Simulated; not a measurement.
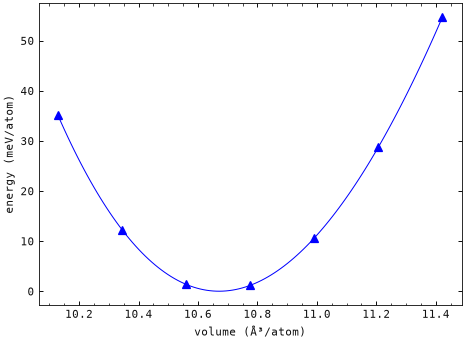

The plot gives the computed energy against volume.

Method: plane-wave DFT, no spin polarisation; energies at scaled volumes of the given cell, shape and fractions fixed, counted from the fit's minimum, third-order Birch-Murnaghan fit. Level: HSE06.

For which of these solids was it computed?
A. InPd, Pm-3m (No. 221)
B. TaN, P-6m2 (No. 187)
C. GeSe, Fm-3m (No. 225)

Answer. B, TaN: energy from 1.18 meV/atom to 54.64 meV/atom, V0 10.67 Å³/atom, B0 373 GPa. The others give: InPd, energy from −0.04 meV/atom to 28.61 meV/atom, V0 17.51 Å³/atom, B0 128 GPa; GeSe, energy from 0.02 meV/atom to 17.46 meV/atom, V0 22.19 Å³/atom, B0 61.2 GPa.

For TaN, limits of the calculation: shape and atomic fractions are frozen while scaling, which makes layered, chain and framework solids too stiff.

Time and hardware: 3 timed runs behind this (HSE06 equation of state; inputs of 2 atoms) took 60 s to 2.8 min of wall time each, on 2 threads of AMD EPYC 7R13 (Zen 3). The hosts were shared, and the program was a development build.
